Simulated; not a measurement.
**Band-structure calculation, with input and output: MgZnO2 (part 2 of 2)**

Continued. System: MgZnO2 (P3m1, 4 atoms in the cell). Method: DFT, HSE06, plane waves, PAW, no spin polarisation; cutoff 420 eV, 6×6×4 k-mesh, fixed occupations. The structure derives from a Materials Project entry. The geometry comes from this level: r2SCAN (a point of a series of strains). It belongs to a series of runs on one base structure; here: biaxial_xy strain -1.2%.

Geometry of the input (Å; fractional positions):
```
3.2222  0.0000  0.0000
-1.6111  2.7905  0.0000
0.0000  0.0000  5.1291
Mg 0.3333  0.6667  0.4981
Zn 0.6667  0.3333  0.0044
O  0.3333  0.6667  0.8817
O  0.6667  0.3333  0.3877
```

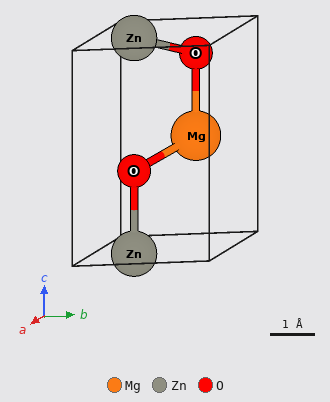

*The structure (ball-and-stick view of the cell of the calculation, seen slightly off an axis).*

### Output, continued
```
--- Per-component energies (eV) ---
  E_band       = -375.492714
  E_kinetic    = 563.724816
  E_local      = -3856.022195  (includes V_loc(G=0)·N_el)
  E_nonlocal   = 812.115121
  E_hartree    = 1491.683750
  E_xc         = -251.821546
  E_vxc        = -222.981392  (∫ρ·V_xc dr)
  E_exx        = -132.929680  (= α·E_x^exact, valence–valence)
  E_paw        = -2373.777030  (= ΣΔE_a)
  E_vpaw       = -389.841655  (= ΣTr[D̂ρ^β])
  E_aug_tail   = 0.004529  (compensation charges beyond the density's cutoff)
  E_ewald      = -2634.399918
  E_core_change = 0.552466  (= ΣΔE_core)
  E_smearing   = -0.000000  (= −TS)
  E_closure    = 0.000000  (closes the sum)
  Σ components = -6380.869686   (vs F -6380.869686, Δ=0.00e0)
--- Forces (eV/Å), atoms counted from 1 ---
  atom   1  Mg    -0.00000000    -0.00000000     0.02725275
  atom   2  Zn     0.00000000     0.00000000    -0.02675752
  atom   3  O      0.00000000     0.00000000    -0.03633301
  atom   4  O      0.00000000     0.00000000     0.03556185
  max |Σ_I F_I| component: 2.76e-4 eV/Å
--- Stress (GPa, compression-positive) ---
        4.831119      -0.000000      -0.000000
       -0.000000       4.831119      -0.000000
       -0.000000      -0.000000       3.316211
  P = ⅓ Tr σ = 4.3261 GPa (43.261 kbar)
--- Band table (eV; the first three rows and the last of 24) ---
  k-point 0: bands = ["-71.3423", "-36.2626", "-36.2338", "-36.2338", "-13.5768", "-12.6940", "-0.8718", "-0.8718", "-0.4244", "0.1125", "0.1125", "0.5879", "3.9860", "3.9860", "5.1325", "5.4100", "5.4100", "9.0124", "14.3248", "16.5216", "21.1946", "21.1946"]
  k-point 1: bands = ["-71.3423", "-36.2627", "-36.2338", "-36.2338", "-13.4754", "-12.8075", "-0.8729", "-0.8729", "-0.6951", "0.1058", "0.1058", "1.1318", "4.0262", "4.0262", "4.4710", "5.3820", "5.3820", "9.9284", "13.5123", "17.2993", "21.0367", "21.0367"]
  k-point 2: bands = ["-71.3423", "-36.2627", "-36.2338", "-36.2338", "-13.3160", "-12.9789", "-0.8742", "-0.8742", "-0.8638", "0.0990", "0.0990", "1.6863", "3.7983", "4.0678", "4.0678", "5.3520", "5.3520", "11.2548", "12.2941", "18.9099", "19.0833", "20.9147"]
  k-point 23: bands = ["-71.3397", "-36.2659", "-36.2575", "-36.2544", "-12.7561", "-12.4339", "-0.6702", "-0.4168", "-0.3084", "0.0652", "0.4613", "0.8583", "2.0465", "2.3838", "3.0054", "4.0751", "4.4959", "15.1023", "15.6295", "16.1285", "16.3432", "17.1585"]
```

### File bands.tsv
```
# k_distance	band_0	band_1	band_2	band_3	band_4	band_5	band_6	band_7	band_8	band_9	band_10	band_11	band_12	band_13	band_14	band_15	band_16	band_17	band_18	band_19	band_20	band_21
# fermi_ev = 5.410027
# lock_threshold_ev = 1e-6
# [0, 0, 0] at k_distance = 0.000000
# [0.5, 0, 0] at k_distance = 1.125807
# [0.3333333333, 0.3333333333, 0] at k_distance = 1.775793
# [0, 0, 0.5] at k_distance = 3.212831
# [0.5, 0, 0.5] at k_distance = 4.338638
# [0.3333333333, 0.3333333333, 0.5] at k_distance = 4.988623
# levels_relative_to = fermi_ev
# free_energy_ev = -6380.869686
# largest_residual_norms_ev = 1.740e-4 3.315e-4 3.256e-4 2.572e-4 5.293e-4 6.973e-4 1.789e-3 1.644e-3 1.369e-3 1.574e-3 1.481e-3 1.006e-3 9.131e-4 1.038e-3 7.964e-4 1.161e-3 1.158e-3 9.874e-4 1.089e-3 1.685e-3 2.705e-3 2.771e-3
0.000000	-76.752317	-41.672658	-41.643867	-41.643867	-18.986825	-18.104058	-6.281865	-6.281865	-5.834416	-5.297493	-5.297493	-4.822086	-1.424023	-1.424023	-0.277507	0.000000	0.000000	3.602416	8.914765	11.111531	15.784608	15.784608
1.125807	-76.749988	-41.682023	-41.668055	-41.652504	-18.276270	-17.873420	-6.189575	-5.857944	-5.508327	-5.329530	-5.195148	-4.415178	-3.135139	-2.760205	-2.139638	-1.450381	-0.868689	8.693892	9.216461	9.655516	12.163591	14.380116
1.775793	-76.749700	-41.675928	-41.667533	-41.664402	-18.174576	-17.858806	-6.007961	-5.700602	-5.589109	-5.347355	-4.998632	-3.881711	-3.865897	-2.674796	-2.130540	-1.881973	-1.819937	9.451838	10.082107	10.537474	11.368862	13.487605
3.212831	-76.752324	-41.672702	-41.643863	-41.643863	-18.726035	-18.388890	-6.284202	-6.284202	-6.273807	-5.311037	-5.311037	-3.723688	-1.611708	-1.342215	-1.342215	-0.058005	-0.058005	5.844770	6.884107	13.499847	13.673313	15.504721
4.338638	-76.749994	-41.682008	-41.668057	-41.652499	-18.226500	-17.903816	-6.291989	-5.877184	-5.739663	-5.306791	-5.200184	-4.753069	-3.503878	-1.846066	-1.827445	-1.172334	-0.943087	8.037670	8.387727	11.280147	12.294554	13.518145
4.988623	-76.749703	-41.675910	-41.667530	-41.664397	-18.166132	-17.843951	-6.080186	-5.826794	-5.718383	-5.344786	-4.948754	-4.551767	-3.363519	-3.026240	-2.404598	-1.334919	-0.914116	9.692283	10.219465	10.718488	10.933222	11.748501
```

### File v_z.tsv
```
# z_ang	v_es[eV]	v_tot[eV]
# format = dft-planar-average/11
# xc	hse06
# density_cutoff_ev	1680
# datasets	Mg=:simpson_from_first_knot:soft:fock:shift=0	Zn=:simpson_from_first_knot:soft:fock:shift=0	O=:simpson_from_first_knot:soft:fock:shift=0
# lattice	3.222219420	0.000000000	0.000000000
# lattice	-1.611109710	2.790523874	0.000000000
# lattice	0.000000000	0.000000000	5.129142908
# sites	4
# site	12	-0.000000000	1.860349249	2.555062588
# site	30	1.611109710	0.930174625	0.022646484
# site	8	-0.000000000	1.860349249	4.522408959
# site	8	1.611109710	0.930174625	1.988723203
0.000000	-1.243375e0	-1.216627e1
0.142476	-6.884327e-2	-1.038352e1
0.284952	9.414125e-1	-8.598472e0
0.427429	2.394572e0	-6.186546e0
0.569905	4.165973e0	-3.394038e0
0.712381	6.146959e0	-4.728795e-1
0.854857	8.036169e0	1.677098e0
0.997333	9.310161e0	2.824176e0
1.139810	9.788859e0	3.304969e0
1.282286	9.631766e0	2.753463e0
1.424762	8.197786e0	7.758038e-1
1.567238	5.999592e0	-2.046302e0
1.709714	3.727800e0	-4.947271e0
1.852190	1.444355e0	-7.783512e0
1.994667	-7.615989e-1	-1.046270e1
2.137143	-2.770620e0	-1.272937e1
2.279619	-4.176261e0	-1.408950e1
2.422095	-4.582204e0	-1.420221e1
2.564571	-3.588846e0	-1.266969e1
2.707048	-1.708357e0	-1.008872e1
2.849524	4.390067e-1	-7.117995e0
2.992000	2.994082e0	-3.727171e0
3.134476	5.408864e0	-5.554439e-1
3.276952	7.241022e0	1.540621e0
3.419429	8.498007e0	2.678785e0
3.561905	9.350845e0	3.296268e0
3.704381	9.883779e0	3.442218e0
3.846857	9.679110e0	2.672828e0
3.989333	8.160617e0	3.677437e-1
4.131810	6.074784e0	-2.497321e0
4.274286	3.581985e0	-5.708516e0
4.416762	8.213368e-1	-9.071871e0
4.559238	-1.406929e0	-1.191778e1
4.701714	-2.684700e0	-1.370045e1
4.844191	-2.990356e0	-1.428977e1
4.986667	-2.482632e0	-1.373997e1
```

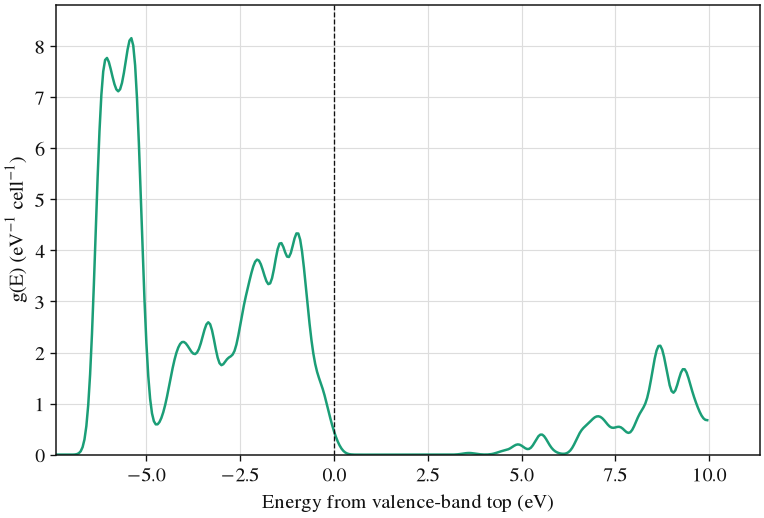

*Density of states (the curve is built from the levels of the k mesh with Gaussians 0.4 eV wide, which also blur the band edges), with energies from the valence-band top.*

There is a gap of 3.60 eV on the k-point mesh. Small ripples come from the finite k-point mesh.

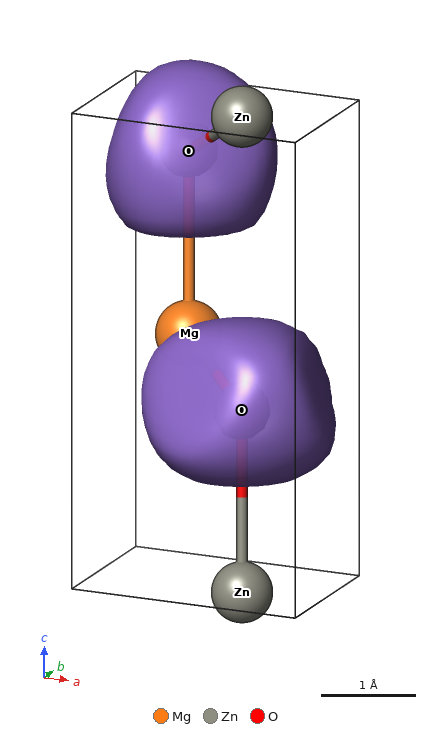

*Isosurface of the ELF at 0.6 (purple), seen slightly off an axis. Only the valence region is drawn (cores and ρ < 0.01 e/Å³ removed). Sticks mark near contacts. The outline is the cell set on symmetry axes.*

Profiles from the grid: Mg–O (1.94 Å): the ELF is about 0.35 at the midpoint. Zn–O (1.96 Å): the ELF is about 0.25 at the midpoint. In a PAW calculation such maps are meaningful between the atoms, not at the nuclei.

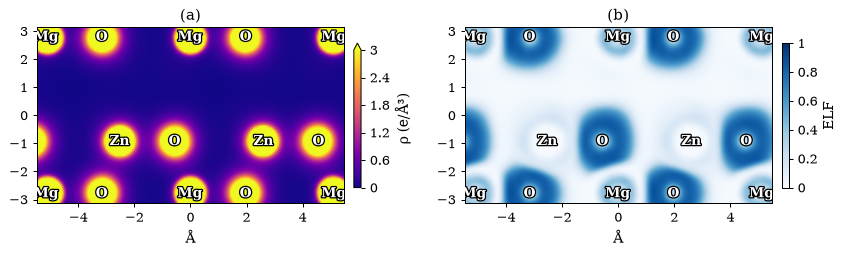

*(a) valence electron density; (b) electron localisation function on the (110) plane of the conventional cell.*

The section cuts through Mg, Zn and O sites. Mg–O (1.94 Å): ρ is about 0.48 e/Å³ halfway; the ELF is about 0.35 at the midpoint. Zn–O (1.96 Å): the density is about 0.61 e/Å³ at the midpoint; the ELF is about 0.25 at the midpoint. Away from the nuclei the density in this plane falls to 0.02 e/Å³ at its lowest.

### Results in brief

- outcome: converged
- space group (tolerance 0.01 Å): P3m1 (156)
- electrons treated: 34
- free energy: −6380.8697 eV
- Fermi energy: 5.410 eV
- gap on the k-point mesh: 3.60 eV
- pressure: 4.33 GPa
- largest force (length of the vector): 0.036 eV/Å
- wall time: 32 s (CPU time 1.9 min)
- peak memory: 1.4 GiB

The program warns: the exchange loop's threshold is looser than advised for the stress; the SCF threshold is looser than advised for the printed stress.

Hardware used: 4 threads of Arm Neoverse V1. The host was shared, and the program was a development build.
